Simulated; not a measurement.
```yaml
crystal:
  lattice:
    - [0.00000, -8.41816, 5.99974]
    - [-8.41816, 0.00000, -5.99974]
    - [8.41816, 0.00000, -5.99974]
  atoms:
    - { symbol: In, position: [0.50488, 0.99869, 0.00132] }
    - { symbol: In, position: [0.99737, 0.24868, 0.25357] }
    - { symbol: In, position: [0.50488, 0.25132, 0.74869] }
    - { symbol: In, position: [0.50263, 0.75620, 0.25131] }
    - { symbol: In, position: [0.99512, 0.99643, 0.49380] }
    - { symbol: In, position: [0.99737, 0.50357, 0.99868] }
    - { symbol: In, position: [0.50263, 0.50131, 0.50620] }
    - { symbol: In, position: [0.99512, 0.74380, 0.74643] }
    - { symbol: Sb, position: [0.25000, 0.25000, 0.00000] }
    - { symbol: Ga, position: [0.76081, 0.50512, 0.25512] }
    - { symbol: Ga, position: [0.25000, 0.50569, 0.74488] }
    - { symbol: Ga, position: [0.25000, 0.99488, 0.25569] }
    - { symbol: Ga, position: [0.75000, 0.25000, 0.50000] }
    - { symbol: Ga, position: [0.75000, 0.75000, 0.00000] }
    - { symbol: Ga, position: [0.25000, 0.75000, 0.50000] }
    - { symbol: Ga, position: [0.73919, 0.99431, 0.74431] }
    - { symbol: As, position: [0.49480, 0.98888, 0.73888] }
    - { symbol: As, position: [0.97346, 0.23726, 0.98726] }
    - { symbol: As, position: [0.50087, 0.23929, 0.48869] }
    - { symbol: As, position: [0.50087, 0.73869, 0.98929] }
    - { symbol: As, position: [0.99913, 0.98843, 0.23782] }
    - { symbol: As, position: [0.99913, 0.48782, 0.73843] }
    - { symbol: As, position: [0.52654, 0.51380, 0.26380] }
    - { symbol: As, position: [0.00520, 0.74407, 0.49407] }
    - { symbol: As, position: [0.25000, 0.26274, 0.73620] }
    - { symbol: As, position: [0.74940, 0.51157, 0.01071] }
    - { symbol: As, position: [0.25000, 0.51112, 0.50593] }
    - { symbol: As, position: [0.25000, 0.98620, 0.01274] }
    - { symbol: As, position: [0.74940, 0.26071, 0.26157] }
    - { symbol: As, position: [0.75060, 0.76131, 0.76218] }
    - { symbol: As, position: [0.25000, 0.75593, 0.26112] }
    - { symbol: As, position: [0.75060, 0.01218, 0.51131] }
```

Computed with an electronic-structure code, DFT PBE, scalar-relativistic, plane waves, PAW.

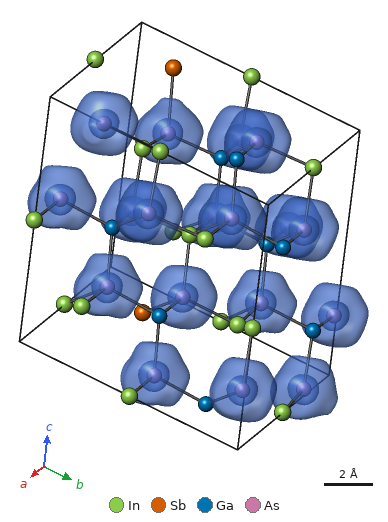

In₈Ga₇SbAs₁₆ (cell with a defect). Isosurface of the ELF at 0.55 (blue), seen slightly off an axis. Core shells and regions of very low density are left out. Sticks mark near contacts.

In a PAW calculation such maps are meaningful between the atoms, not at the nuclei.

### Where are the electrons localised?

The ELF exceeds this value in 16 regions on As in which the atom's valence shell and bonds are merged, counted in one cell of 32 atoms. Regions shared between cells count once.

Values along some short contacts:
Ga–As (2.48 Å): the ELF peaks at about 0.75 between the atoms (localised, covalent bonding). In–As (2.64 Å): the ELF peaks at about 0.75 between the atoms, as expected for a covalent bond.

Run time: the PBE relaxation behind this (32 atoms in its input) took 3.9 min of wall time on 4 threads of AMD EPYC 7B13 (Zen 3), with a peak memory of 4.8 GiB. Launch command: `dft run input.yaml --threads 4 --pin off --max-ram 10240MiB --backend cpu --events-out ev --progress --plain --runs-dir out`. The host was shared, so the time is rough. The program was a development build.
